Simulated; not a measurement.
What is the Fermi surface of Te2Mo (P2_1/m)?

Input

```yaml
crystal:
  lattice:
    - [6.33, 0.0, 0.0]
    - [0.0, 3.469, 0.0]
    - [-0.94679471, 0.0, 13.82762379]
  atoms:
    - { symbol: Te, position: [0.5568, 0.75, 0.3516] }
    - { symbol: Te, position: [0.4432, 0.25, 0.6484] }
    - { symbol: Te, position: [0.5888, 0.25, 0.1045] }
    - { symbol: Te, position: [0.4112, 0.75, 0.8955] }
    - { symbol: Te, position: [0.097, 0.75, 0.1486] }
    - { symbol: Te, position: [0.903, 0.25, 0.8514] }
    - { symbol: Te, position: [0.0563, 0.25, 0.3955] }
    - { symbol: Te, position: [0.9437, 0.75, 0.6045] }
    - { symbol: Mo, position: [0.3181, 0.75, 0.5066] }
    - { symbol: Mo, position: [0.6819, 0.25, 0.4934] }
    - { symbol: Mo, position: [0.1833, 0.25, 0.0074] }
    - { symbol: Mo, position: [0.8167, 0.75, 0.9926] }
basis:
  ecutwfc: 420
kpoints:
  mp_grid: { grid: [6, 12, 4] }
hamiltonian:
  xc: pbe
  pseudopotentials: { kind: paw }
scf:
  occupations: { method: gaussian, width: 0.05 }
output:
  forces: true
  eigenvalues: true
  eigenstates:
    nscf_kmesh: { grid: [14, 24, 6] }
    top_band: c6
    de_dk: true
    localisation: true
  stress: true
checkpoint:
  write: ck
  compress: false
  write_wavefunctions: false
  write_every: 100000
```

Launched as:

```sh
dft run input.yaml --threads 4 --pin off --max-ram 9216MiB --backend cpu --events-out ev --progress --plain --runs-dir out
```

All numbers here come from an electronic-structure code, DFT PBE, scalar-relativistic, plane waves, PAW; levels and slopes on a dense k mesh at the converged density. No spin polarisation. Mesh 14×24×6, interpolated with the band slopes. Cell and positions as given, without relaxation.

Four bands cross the Fermi level. The density of states at the Fermi level is 4.4 states/eV per primitive cell. The intraband plasma frequencies along the three principal axes, in ascending order, are 0.87, 1.2 and 1.5 eV.

Band 91: one hole pocket centred at Γ (0.56 % of the zone); mean Fermi speed 2.3 × 10⁵ m/s.
Band 92: one hole pocket centred at Γ (6.8 % of the zone); mean Fermi speed 2.2 × 10⁵ m/s.
Band 93: three open electron tubes parallel to Γ–B; mean Fermi speed 2.3 × 10⁵ m/s; weight Mo (57 %) and Te (43 %).
Band 94: one open electron tube parallel to Γ–B; mean Fermi speed 1.4 × 10⁵ m/s; weight Mo (74 %) and Te (26 %).
Weights are shares of the states' density in the atoms' Voronoi cells.
The shape of the surface of band 92 and band 94 changes its kind within 0.03 eV of this level, so small parts may appear, vanish, join or separate.

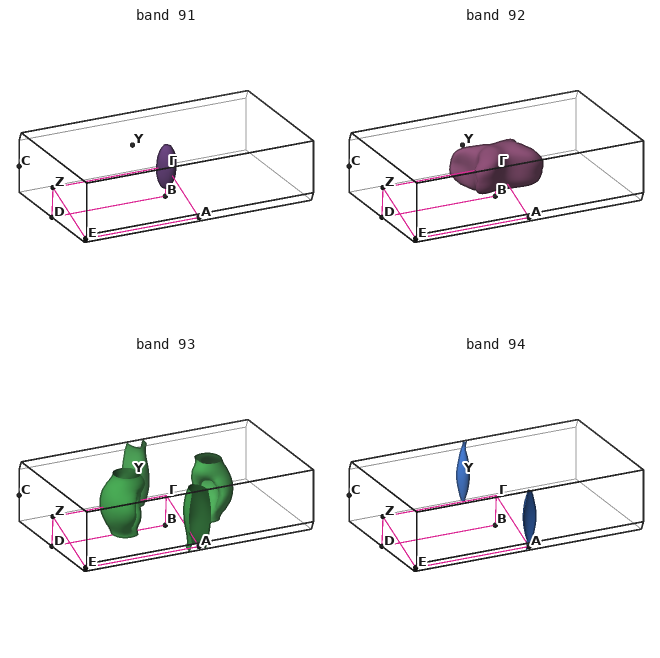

Each panel holds one band. The brighter face of a sheet looks towards empty states.

Spin-orbit coupling is left out; with Te and Mo it can split, shift or remove sheets. Necks and pockets thinner than about two mesh steps aren't resolved, so separate pockets may in truth be joined.

The run behind this (12 atoms in its input) needed 12 min of wall time on 4 threads of Arm Neoverse N1, with a peak memory of 6.6 GiB. The host was shared, so the time is rough. The program was a development build.
